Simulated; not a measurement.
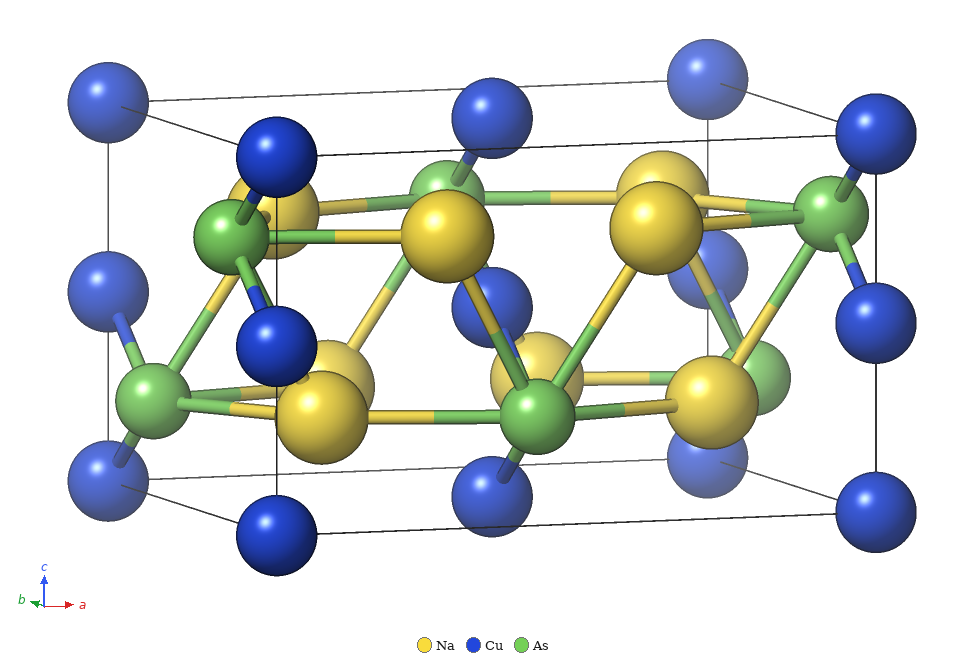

View slightly off an axis, drawn as a ball-and-stick model. The parallelepiped is the conventional unit cell.

Pairs joined by sticks: As–Cu up to 2.92 Å, As–Na up to 3.70 Å (cut-off distances).

The composition is Na2CuAs.

> What lies around Cu?

Each Cu has two As in a linear arrangement. Some metal-metal contacts may not be counted.

> What extended units do the bonds make?

With all bonds counted the structure is a three-dimensional framework. Leaving out the bonds to Na, what remains is CuAs chains along [001].

Provenance: a structure listed in the Materials Project. Earlier steps of the study may have refined or changed the cell and positions. An electronic-structure calculation with the program was run on it.

Time and hardware: the PBE single point behind this (16 atoms in its input) took 10 s of wall time on 4 threads (processor not recorded). The program was a development build.
